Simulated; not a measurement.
ZnGeAs2. A set of calculations on one system.

Space group P-4m2; the calculation finds a residual pressure of about −3 GPa at this fixed cell. No gap opens at this level; semilocal functionals can close small gaps. The cell comes from a database of computed structures, not from a measurement.

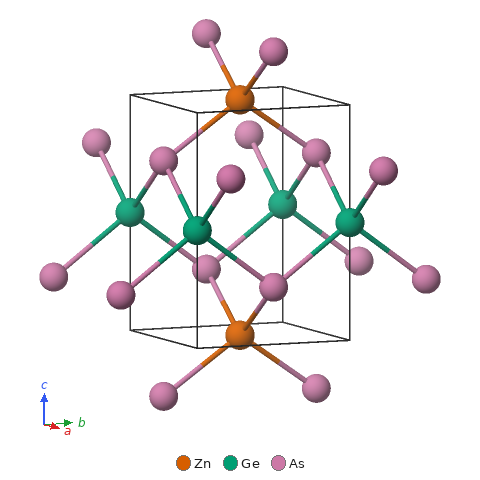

The conventional cell.

Input

```
crystal:
  lattice:
    - [4.045538, 0.0, 0.0]
    - [0.0, 4.045538, 0.0]
    - [0.0, 0.0, 5.751654]
  atoms:
    - { symbol: Zn, position: [0.5, 0.5, 0.0] }
    - { symbol: Ge, position: [0.0, 0.0, 0.5] }
    - { symbol: As, position: [0.5, 0.0, 0.757499] }
    - { symbol: As, position: [0.0, 0.5, 0.242501] }
basis:
  ecutwfc: 500
  fft_grid_basis: typed
kpoints:
  mp_grid: { grid: [8, 8, 6] }
hamiltonian:
  xc: r2scan
  pseudopotentials: { kind: paw }
scf:
  occupations: { method: gaussian, width: 0.05 }
output:
  forces: true
  stress: true
  eigenvalues: true
  bader: true
  write_density: true
  volumetric_format: npy
  elf: true
```

Command:

```sh
dft run input.yaml --threads 1 --pin off --max-ram 2560MiB --backend cpu --events-out ev --progress --plain --runs-dir out
```

The picture shows the conventional cell (a = 4.05 Å, b = 4.05 Å, c = 5.75 Å, α = 90.00°, β = 90.00°, γ = 90.00°).

All numbers below come from DFT r2SCAN, scalar-relativistic, plane waves, PAW.

Core electrons are frozen (PAW), so the maps are meaningful between the atoms, not at the nuclei.

## 1. Bonding charge

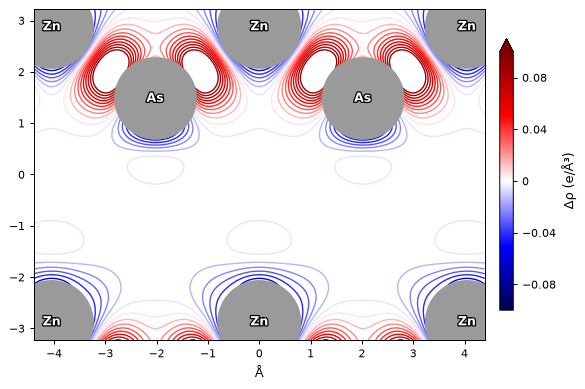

Bonding charge density, ρ(crystal) − Σ ρ(neutral atoms): a map on the (100) plane of the conventional cell, with grey discs over the atomic cores. Cores are masked to 0.8 Å (Zn), 0.8 Å (Ge) and 0.8 Å (As).

What does the deformation density say about the bonding?

Answer. As–Zn (2.46 Å): Δρ is +0.11 e/Å³ at the midpoint, with a peak of 0.14 e/Å³ 1.0 Å from As: a build-up of bond charge.
- As–Ge (2.51 Å): Δρ is +0.14 e/Å³ at the midpoint, where it peaks: a build-up of bond charge (this contact isn't in the plane drawn).
- Over the whole cell, outside the masked cores, the largest gain, 0.14 e/Å³, lies 1.0 Å from an arsenic nucleus and 1.4 Å from a zinc one, and the largest loss lies at the edge of the masked core of Ge.
- The rearranged charge, half the integral of |Δρ|, is about 0.24 e an atom.
- Bader charges: Zn +0.56, Ge +0.50 and As −0.53 e.

## 2. Taking out a sublattice

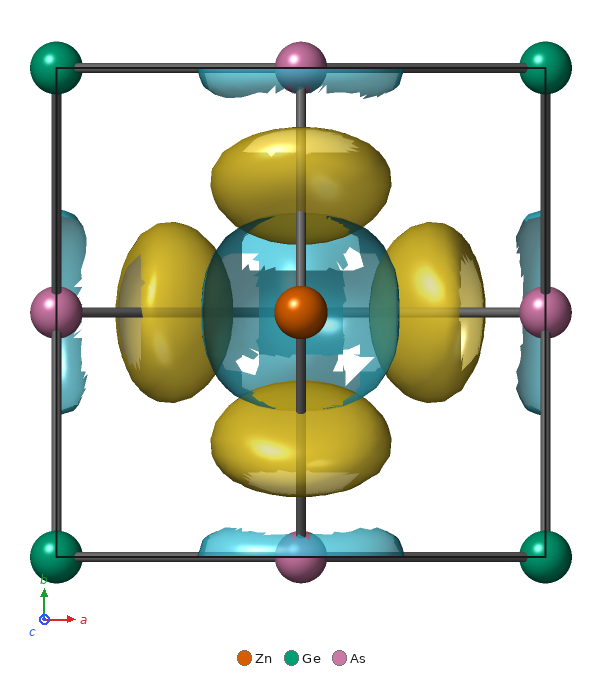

Density of the crystal less the densities of its Zn sublattice and of the rest (Ge and As), each computed alone with the atoms in place (the rest with spin, the Zn sublattice without): yellow surfaces at +0.04 and cyan ones at −0.04 e/Å³, in the conventional cell seen along the c axis (the regions close to the nuclei are left out). Cores are masked to 0.8 Å (Zn), 0.8 Å (Ge) and 0.8 Å (As).

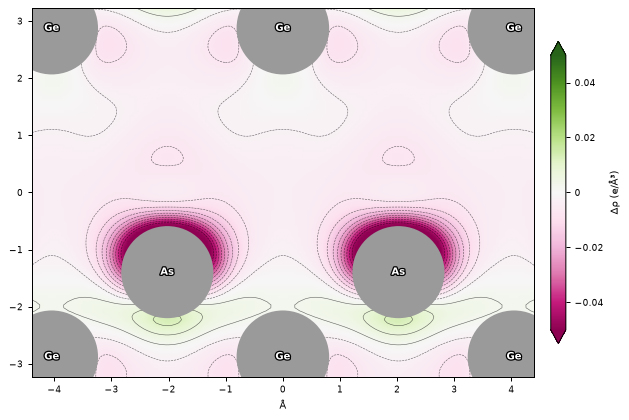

Second picture: a map on the (010) plane of the conventional cell, with grey discs over the atomic cores.

How does charge move when the Zn sublattice is put in?

Answer. Over the whole cell, outside the masked cores, the largest gain, 0.12 e/Å³, lies 1.0 Å from an arsenic nucleus and 1.4 Å from a zinc one (the plane drawn doesn't reach it), and the largest loss lies at the edge of the masked core of As. About 0.6 e is rearranged for each Zn atom. By Bader's partition Zn carries +0.56 e, so it gives electrons to the rest.

How much energy binds the Zn sublattice to the rest, with both frozen?

Answer. E(crystal) − E(Zn sublattice) − E(rest) is −3.9 eV for each Zn atom (negative: bound). The references are the frozen sublattices, not the elements, so this isn't a formation energy. A moment in a sublattice run without spin would make it less negative.

## 3. Moving an atom

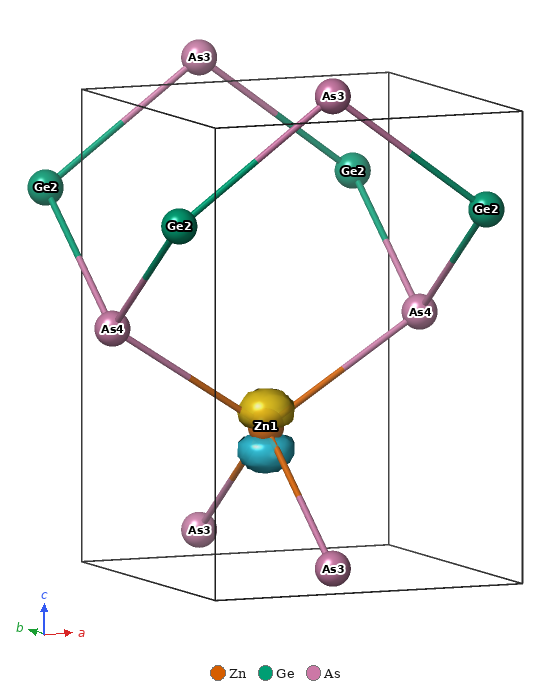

ZnGeAs2: one atom of the 4-atom cell (and its periodic copies) was moved a little. Density after less density before, yellow at +3 and cyan at −3 e/Å³, seen slightly off an axis; cell a = 4.05 Å, b = 4.05 Å, c = 5.75 Å, α = 90.00°, β = 90.00°, γ = 90.00°. The lobes lie largely inside the PAW sphere, where the density is a smoothed one.

Find the displaced atom and its direction.

Answer. Zn1 moved towards the yellow lobe, upwards in the picture. In the run the shift was 0.10 Å along [0 0 1] in the axes of the cell drawn.

What restoring force does the calculation give for this move?

Answer. The force on it changes by 0.65 eV/Å along the move, against it: a stiffness of about 6.5 eV/Å² for this sublattice shift.

## 4. Putting it together

Charge passes from Zn (Pauling electronegativity 1.65, the largest loss an atom) to As (2.18, the largest gain), the direction that the scale predicts; the Bader charges fall short of whole formal charges, as they usually do.

Cost: 4 timed runs behind this needed 19 s to 6.7 min of wall time each, on one thread of Arm Neoverse N1. The hosts were shared with other jobs. The program was a development build.
